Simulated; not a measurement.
# MoS2: geometry relaxation

- system: MoS2 (P-3m1, 3 atoms in the cell)
- method: DFT PBEsol, scalar-relativistic, plane waves, PAW, no spin polarisation

The structure derives from a Materials Project entry.

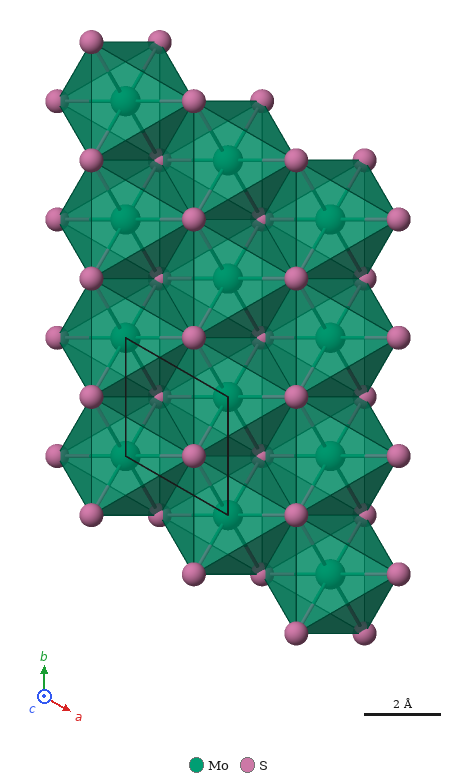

Figure 1. The input geometry (polyhedral view of the cell of the calculation, repeated 2 × 3 × 1, along the c axis; polyhedra are completed across the faces of the cell).

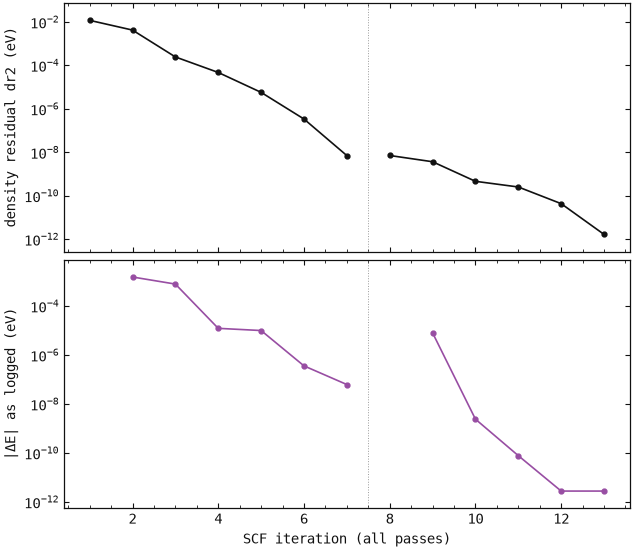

Figure 2. Convergence of the self-consistent field: density residual dr2 and size of the energy change against the SCF iteration. The dotted lines part the SCF passes of the relaxation: geometry steps, rejected trials and re-solves on a re-selected basis. The passes take 7 and 6 iterations.

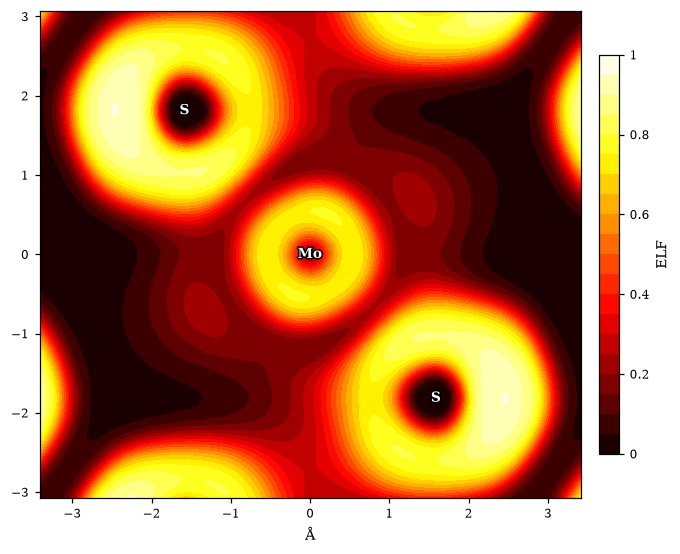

Figure 3. ELF on the (110) plane of the conventional cell. Atoms in the plane: Mo and S. Mo–S (2.41 Å): the ELF is about 0.40 at the midpoint. The strong features right at Mo lie inside the PAW spheres (semicore, d or f shells) and say nothing about bonding. The fields are those of the smooth PAW valence density.

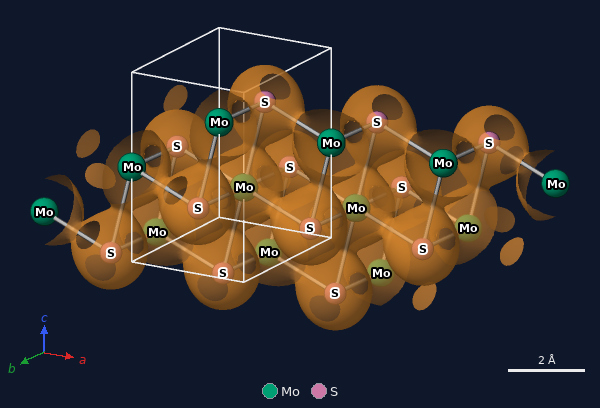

Figure 4. Isosurface of the valence electron density at 0.5 e/Å³ (orange), seen at an oblique angle. Sticks mark near contacts. The outline is the cell set on symmetry axes. At this value the density is joined into sheets; it holds about 70 % of the electrons treated as valence (semicore included). On the grid the lowest density along these lines, outside the cores, is 0.57 e/Å³ (Mo–S, 2.41 Å).

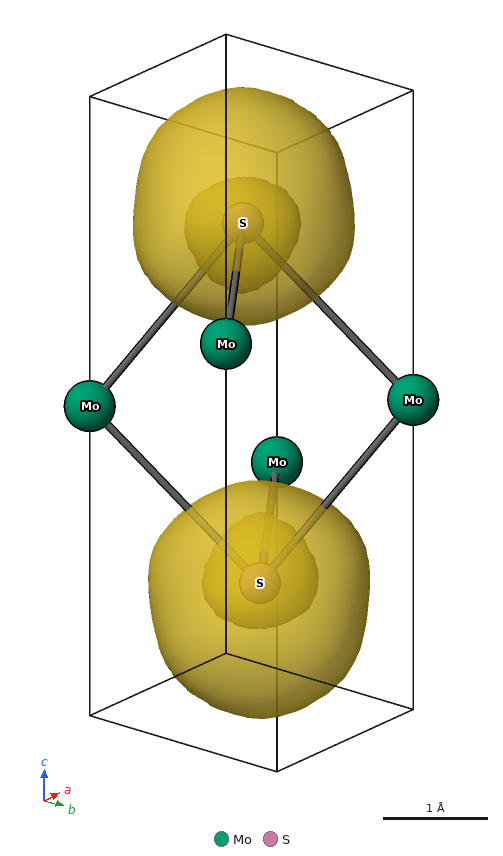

Figure 5. Isosurface of the electron localisation function at 0.7 (yellow), seen at an oblique angle. Only the valence region is drawn (cores and ρ < 0.01 e/Å³ removed). Sticks mark near contacts. The outline is the cell set on symmetry axes. Along the contacts the grid gives the following. Mo–S (2.41 Å): the ELF is about 0.40 at the midpoint.

These pictures come from the run below.

**The input**
```yaml
crystal:
  lattice:
    - [3.1411847089, 0.0, 0.0]
    - [-1.5705923545, 2.7203457559, 0.0]
    - [0.0, 0.0, 6.1247118881]
  atoms:
    - { symbol: Mo, position: [0.0, 0.0, 0.5] }
    - { symbol: S, position: [0.3333333333, 0.6666666667, 0.2410625331] }
    - { symbol: S, position: [0.6666666667, 0.3333333333, 0.7589374669] }
basis:
  ecutwfc: 420
kpoints:
  mp_grid: { grid: [18, 18, 8] }
hamiltonian:
  xc: pbesol
scf:
  occupations: { method: gaussian, width: 0.1 }
output:
  forces: true
  stress: true
  eigenvalues: true
  write_density: true
  write_potential: true
  elf: true
  volumetric_format: npy
relax:
  adjacent_minimum: "off"
  f_tol: 0.005
  max_steps: 80
  cell: { stress_tol: 0.05 }
```

Launched with:
```bash
dft run input.yaml --threads 1 --pin off --max-ram 2560MiB --backend cpu --events-out ev --progress --plain --runs-dir out
```

**Log**
```
Engine: dft, x86_64-unknown-linux-gnu
Pseudopotentials: kind: paw
Pseudopotential: Mo, paw, valence charge 14, recommended cutoff 420 eV (normal), Mo.paw
Pseudopotential: S, paw, valence charge 6, recommended cutoff 420 eV (normal), S.paw
Functional definition: PBEsol
  exchange = pbesol_x
  correlation = pbesol_c
Crystal: 3 atoms, lattice volume = 52.336 Å³
Basis set: ecut = 420 eV, 1005 PW (Γ), exchange–correlation on 48×48×90 points (8 copies of the dense FFT grid, shifted against one another)
Bands: 17, of which v1, the nominal top of the filled ones, is band 13 counted from 1 (12 counted from 0)
Symmetry: 12 space group operations
Space group: P-3m1 (ITA 164), of the structure as read, at distance tolerance 3.7e-5 Å
k-points: 266 of 2592
Non-local potential: Mo, projectors of the file, l = 0: 3, l = 1: 2, l = 2: 2, l = 3: 1
Non-local potential: S, projectors of the file, l = 0: 2, l = 1: 2, l = 2: 2
PAW form: soft (Blöchl's): semilocal exchange-correlation on the pseudo side does not see the compensation charge
PAW frozen core: Mo, regenerated for the run's functional, and the local potential with it (the file was generated under x = pbe(κ = 0.804, μ = 0.2195149727645171), c = pbe(β = 0.06672455060314922))
PAW frozen core: S, regenerated for the run's functional, and the local potential with it (the file was generated under x = pbe(κ = 0.804, μ = 0.2195149727645171), c = pbe(β = 0.06672455060314922))
PAW one-centre angular grid: Mo, 590 points (default); XC on 64 Gauss nodes
PAW one-centre angular grid: S, 110 points (default); XC on 64 Gauss nodes
Initial density: superposition of atomic densities (neutral atoms: chi_scale 0, normalization atom), corrected by the library's trained network
Initial wavefunctions: pseudopotential atomic-orbital guess
Functional: x = pbesol(κ = 0.804, μ = 0.12345679012345678), c = pbesol(β = 0.046)
SCF iter   1: F=—  HF=-6669.341208 eV  |F-HF|=—  |Δ(HF+E_count)|=         —  Δρ=5.52e-3  dr2=1.17e-2  ethr=1.77e-3  ⟨swp⟩=5.3  Hψ=24136  notcnv=0
preconditioner: auto → Kerker (q_TF=auto, 2.428 Å⁻¹)  [metal: Δε(μ)=0.011 eV  Ē_g=8.028 eV  σ=0.100 eV  W_gap=0.06  n_scr=10 (ndim 8)  ℏωp=21.8 eV  f_vac=0.008  D(μ)=1.39/eV (n_scr^D=4)]
SCF iter   2: F=—  HF=-6669.339675 eV  |F-HF|=—  |Δ(HF+E_count)|=   1.53e-3  Δρ=3.07e-3  dr2=4.17e-3  ethr=4.50e-5  ⟨swp⟩=1.9  Hψ=8200  notcnv=0
SCF iter   3: F=—  HF=-6669.338889 eV  |F-HF|=—  |Δ(HF+E_count)|=   7.86e-4  Δρ=4.85e-4  dr2=2.42e-4  ethr=1.60e-5  ⟨swp⟩=2.1  Hψ=6789  notcnv=0
SCF iter   4: F=—  HF=-6669.338877 eV  |F-HF|=—  |Δ(HF+E_count)|=   1.22e-5  Δρ=1.70e-4  dr2=4.67e-5  ethr=9.31e-7  ⟨swp⟩=2.4  Hψ=6947  notcnv=0
SCF iter   5: F=—  HF=-6669.338887 eV  |F-HF|=—  |Δ(HF+E_count)|=   9.93e-6  Δρ=4.67e-5  dr2=5.66e-6  ethr=1.80e-7  ⟨swp⟩=2.2  Hψ=6251  notcnv=0
SCF iter   6: F=—  HF=-6669.338887 eV  |F-HF|=—  |Δ(HF+E_count)|=   3.57e-7  Δρ=1.71e-5  dr2=3.36e-7  ethr=2.18e-8  ⟨swp⟩=2.0  Hψ=6010  notcnv=0
SCF iter   7: F=-6669.338887 eV  HF=-6669.338887 eV  |F-HF|=3.73e-9  |Δ(HF+E_count)|=   6.16e-8  Δρ=3.44e-6  dr2=6.98e-9  ethr=3.85e-10  ⟨swp⟩=9.3  Hψ=30472  notcnv=0
SCF 1 converged in 7 iterations: F = -6669.338887 eV  dr2 = 6.98e-9
  greatest PAW one-centre occupation: 0.999 electrons in one spin orbital (limit 2), on the Mo atom at site 0 (counted from 0), in its partial waves of l = 0
relax step   1: F+E_penalty+E_count = -6669.33888731 eV  Δ(F+E_penalty+E_count) = +0.000e0 eV  max|allowed force component| = 1.207e-3 eV/Å  Δτ_max = 0.0000 Å  P = +0.016 GPa  Ω = 52.336 Å³  (7 SCF iters, dr2 threshold 1.00e-7 eV, accepted)
Initial density: handed on by an earlier stage of this run
Initial wavefunctions: pseudopotential atomic-orbital guess (no wavefunctions were taken with the density)
iter 1 solved again at ethr=2.06e-7 eV; its pass at ethr=3.10e-3 eV (dr2=5.37e-5 eV) is discarded
SCF iter   1: F=—  HF=-6669.338879 eV  |F-HF|=—  |Δ(HF+E_count)|=         —  Δρ=3.45e-6  dr2=7.04e-9  ethr=2.06e-7  ⟨swp⟩=3.1  Hψ=36635  notcnv=0
eigensolver tolerance schedule: the retry pair's looser diagonalisation over-reported the residual by 7619.26 of it (diagonalisation noise at 1.03 of the residual, at the tolerance the schedule requests for it); recorded, not acted on — ethr = c·dr2/N_el stays at c = 1.0e-1
preconditioner: auto → Kerker (q_TF=auto, 2.428 Å⁻¹)  [metal: Δε(μ)=0.009 eV  Ē_g=8.028 eV  σ=0.100 eV  W_gap=0.05  n_scr=10 (ndim 8)  ℏωp=21.8 eV  f_vac=0.008  D(μ)=1.39/eV (n_scr^D=4)]
SCF iter   2: F=—  HF=-6669.338887 eV  |F-HF|=—  |Δ(HF+E_count)|=   7.99e-6  Δρ=2.41e-6  dr2=3.63e-9  ethr=2.71e-11  ⟨swp⟩=3.2  Hψ=9967  notcnv=0
SCF iter   3: F=—  HF=-6669.338887 eV  |F-HF|=—  |Δ(HF+E_count)|=   2.37e-9  Δρ=6.43e-7  dr2=4.56e-10  ethr=1.39e-11  ⟨swp⟩=2.1  Hψ=6346  notcnv=0
SCF iter   4: F=—  HF=-6669.338887 eV  |F-HF|=—  |Δ(HF+E_count)|=  7.64e-11  Δρ=4.09e-7  dr2=2.50e-10  ethr=1.75e-12  ⟨swp⟩=1.2  Hψ=5003  notcnv=0
SCF iter   5: F=—  HF=-6669.338887 eV  |F-HF|=—  |Δ(HF+E_count)|=  2.73e-12  Δρ=1.41e-7  dr2=4.27e-11  ethr=1.00e-12  ⟨swp⟩=2.1  Hψ=6307  notcnv=0
SCF iter   6: F=-6669.338887 eV  HF=-6669.338887 eV  |F-HF|=0.00e0  |Δ(HF+E_count)|=  2.73e-12  Δρ=3.38e-8  dr2=1.64e-12  ethr=1.00e-12  ⟨swp⟩=6.0  Hψ=19876  notcnv=0
SCF 2 converged in 6 iterations: F = -6669.338887 eV  dr2 = 1.64e-12
relax step   2: F+E_penalty+E_count = -6669.33888731 eV  Δ(F+E_penalty+E_count) = -1.182e-9 eV  max|allowed force component| = 1.208e-3 eV/Å  Δτ_max = 0.0000 Å  P = +0.016 GPa  Ω = 52.336 Å³  stress off target by 1.70e-2 GPa  SCF on the basis re-selected at this cell (its energy is not comparable with the rows above)  (6 SCF iters)
basis re-selected at this cell: Δ(F+E_penalty+E_count) = -1.182e-9 eV, ΔP = +0.000 GPa vs the last step (what re-selecting the basis moved, of the pressure what is left beyond the Pulay correction that the steps carried, after the strain that the cell walked since its last selection, with what the two solves' SCF thresholds leave and, on support functions, any second-order correction that the steps lacked; it is no measure of the basis error at this ecutwfc). This SCF's stress stands 1.70e-2 GPa from its target on what of the cell is left free (relax.cell.stress_tol is 5.00e-2 GPa) and its largest allowed force component is 1.21e-3 eV/Å (relax.f_tol is 5.00e-3 eV/Å): within both
SCF converged after 6 iterations
Free energy (F): -6669.338887 eV
Harris-Foulkes:  -6669.338887 eV  (|F-HF|=0.00e0)
Internal energy: -6669.331927 eV  (E = F + TS)
E sigma→0 (E₀):  -6669.335407 eV
Entropy (-TS):   -0.006960 eV (-2.320 meV/atom)
Fermi energy:    11.425794 eV
--- Per-component energies (eV) ---
  E_band       = -147.767133
  E_kinetic    = 655.891509
  E_local      = -1903.940103  (includes V_loc(G=0)·N_el)
  E_nonlocal   = 201.804530
  E_hartree    = 728.691564
  E_xc         = -375.312963
  E_vxc        = -404.113107  (∫ρ·V_xc dr)
  E_paw        = -4311.946699  (= ΣΔE_a)
  E_vpaw       = -154.793161  (= ΣTr[D̂ρ^β])
  E_aug_tail   = 0.000038  (compensation charges beyond the density's cutoff)
  E_ewald      = -1664.853001
  E_core_change = 0.333198  (= ΣΔE_core)
  E_smearing   = -0.006960  (= −TS)
  E_closure    = 0.000000  (closes the sum)
  Σ components = -6669.338887   (vs F -6669.338887, Δ=0.00e0)
--- Forces (eV/Å), atoms counted from 1 ---
  atom   1  Mo    -0.00000000     0.00000000     0.00000000
  atom   2  S      0.00000000    -0.00000000    -0.00120820
  atom   3  S     -0.00000000     0.00000000     0.00120820
  max |Σ_I F_I| component: 4.63e-18 eV/Å
--- Stress (GPa, compression-positive) ---
        0.016991      -0.000000       0.000000
       -0.000000       0.016991      -0.000000
        0.000000      -0.000000       0.015476
  P = ⅓ Tr σ = 0.0165 GPa (0.165 kbar)
--- Band table (eV; the first three rows and the last of 266) ---
  k-point 0: bands = ["-50.2388", "-24.3683", "-24.2098", "-24.2098", "-3.7882", "-2.1889", "4.2516", "7.5536", "7.5536", "9.6572", "9.8211", "10.5158", "10.5158", "11.3690", "11.3690", "14.5807", "14.5807"]
  k-point 1: bands = ["-50.2388", "-24.3684", "-24.2098", "-24.2098", "-3.7528", "-2.2524", "4.3750", "7.5559", "7.5559", "9.0066", "10.3662", "10.5142", "10.5142", "11.3504", "11.3504", "14.6189", "14.6189"]
  k-point 2: bands = ["-50.2388", "-24.3684", "-24.2098", "-24.2098", "-3.6547", "-2.4163", "4.7095", "7.5616", "7.5616", "8.2473", "10.5105", "10.5105", "10.8304", "11.3066", "11.3066", "14.7114", "14.7114"]
  k-point 265: bands = ["-50.1881", "-24.5063", "-24.5063", "-24.2702", "-1.3609", "-1.3609", "5.6064", "5.6064", "5.9816", "7.2468", "7.4550", "7.4550", "11.5535", "11.5535", "12.3731", "15.2937", "15.2937"]
--- Relaxed structure (1 steps of the walk, 1 accepted, 1 SCFs on fresh bases) ---
  F+E_penalty+E_count = -6669.33888731 eV   max|allowed force component| = 1.208e-3 eV/Å   (the final SCF, on the basis selected at the relaxed cell)
  cell:  # Å, volume = 52.3363 Å³
    - [3.141184708907721, 2.8867516960108392e-11, 0.0]
    - [-1.5705923544788605, 2.7203457558788795, 0.0]
    - [0.0, 0.0, 6.1247118881]
  atoms:
    - { symbol: Mo, position: [0.0, 0.0, 0.5000000000000001] }
    - { symbol: S, position: [0.33333333333333326, 0.6666666666666666, 0.24106253310000003] }
    - { symbol: S, position: [0.6666666666666666, 0.3333333333333333, 0.7589374669000001] }
```

**Trajectory as extended XYZ (Å, eV, eV/Å), 2 frames, from step=1 to step=2**
```
3
Lattice="3.1412 0.0000 0.0000 -1.5706 2.7203 0.0000 0.0000 0.0000 6.1247" Properties=species:S:1:pos:R:3:forces:R:3 step=1 energy=-6669.33889 pressure_GPa=0.02
Mo    0.0000    0.0000    3.0624    0.0000   0.0000   0.0000
S     0.0000    1.8136    1.4764    0.0000   0.0000  -0.0012
S     1.5706    0.9068    4.6483    0.0000   0.0000   0.0012
3
Lattice="3.1412 0.0000 0.0000 -1.5706 2.7203 0.0000 0.0000 0.0000 6.1247" Properties=species:S:1:pos:R:3:forces:R:3 step=2 energy=-6669.33889 pressure_GPa=0.02
Mo    0.0000    0.0000    3.0624    0.0000   0.0000   0.0000
S     0.0000    1.8136    1.4764    0.0000   0.0000  -0.0012
S     1.5706    0.9068    4.6483    0.0000   0.0000   0.0012
```

**Summary**

```tsv
quantity	value
outcome	converged
space group (tolerance 0.01 Å)	P-3m1 (164)
electrons treated	26
free energy	−6669.3389 eV
Fermi energy	11.426 eV
gap on the k-point mesh	none (metallic)
pressure	0.02 GPa
final volume	52.34 Å³
largest force (length of the vector) at the end	0.001 eV/Å
final cell	a = 3.141 Å, b = 3.141 Å, c = 6.125 Å, α = 90.00°, β = 90.00°, γ = 120.00°
hardware	1 thread of Intel Xeon @ 2.50GHz (Skylake/Cascade Lake), 32 GiB of memory available, shared host
wall time	29 s
peak memory	0.56 GiB
```
